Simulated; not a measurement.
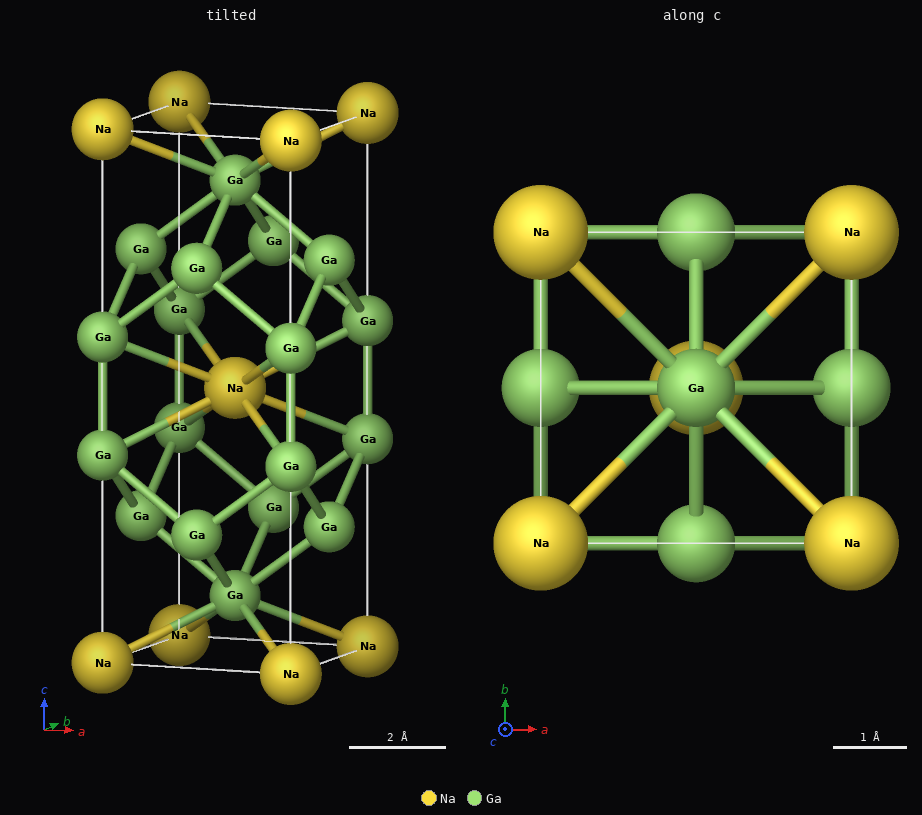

The image is a ball-and-stick drawing of a crystal, viewed slightly off an axis and along the c axis. The edges of the conventional unit cell are marked. Cell: a = 4.27 Å, b = 4.27 Å, c = 11.34 Å, α = 90.00°, β = 90.00°, γ = 90.00°.

The model was built from a structure as deposited in the Crystallography Open Database. Earlier steps of the study may have refined or changed the cell and positions. A calculation with the program used it as input.

What structure is drawn here?

Answer. The solid is NaGa₄. The symmetry is that of I4/mmm (No. 139), on a body-centred tetragonal lattice. It has 10 atoms to the cell (2 Na, 8 Ga). Coordination numbers (contacts within bonding distance): Na 8 and Ga 4 to 9 (mean 6.5).

Theory: DFT PBE, scalar-relativistic, plane waves, PAW. Numerical settings: an energy cutoff of 420 eV, k-points about 0.17 Å⁻¹ apart, Gaussian smearing of 0.1 eV, no spin polarisation.

Is the electronic structure metallic or gapped?

Answer. No gap: in this calculation bands cross the Fermi level.

What charge does Bader's analysis assign to each element?

Answer. Na +0.81 e; Ga -0.30 to -0.10 e.

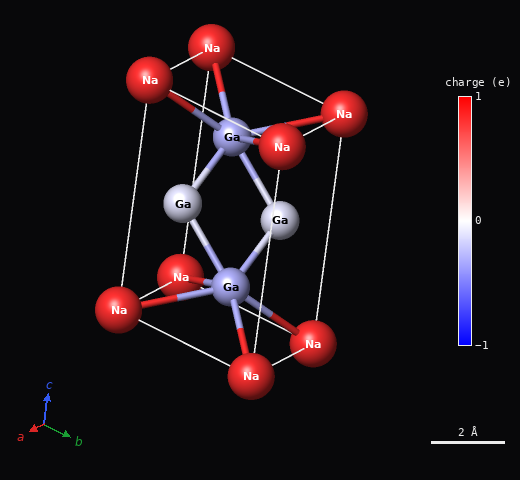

The atoms coloured by those charges. The run's cell of 5 atoms is drawn in a reduced setting, so axes and origin can differ from the first picture.

Does the calculation find this structure at rest?

Answer. Yes. All forces vanish to within 0.01 eV/Å. The pressure is 0.0 GPa, close to zero.

The PBE single point behind this (5 atoms in its input) took 2.2 min of wall time on one thread (processor not recorded). The program was a development build.
